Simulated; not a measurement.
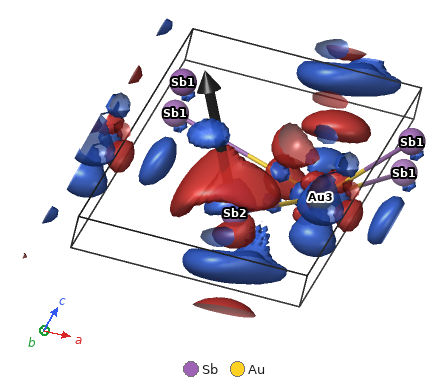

The picture shows: Sb₂Au. Sb2 was moved by 0.15 Å roughly along [−1 −1 2] in the axes of the cell drawn (arrow, not to scale). Change of the density less the rigid motion of the neutral atom's own density: blue surfaces at +0.006 and red ones at −0.006 e/Å³, in the cell of the calculation (origin moved) seen at an oblique angle.

Space group Fm-3m; the calculation finds a residual pressure of about 10 GPa at this fixed cell.

These are results of DFT PBE, scalar-relativistic, plane waves, PAW, not measurements.

Core electrons are frozen (PAW), so the fields are smoothed inside the atomic spheres.

Q: How do the electrons respond beyond following the atom?

A: About 0.07 e is rearranged in the cell. Outside the cores the largest gain lies at the edge of the masked core of Sb, and the largest loss lies there too, on other sides.

Q: How much does the computed force on the atom change?

A: The force on it changes by 0.61 eV/Å along the move, against it: a stiffness of about 4.1 eV/Å² for this sublattice shift.

Run times: 3.7 min (moved atom) and 31 s (base cell), on 1 thread of Arm Neoverse N1, on a shared host.
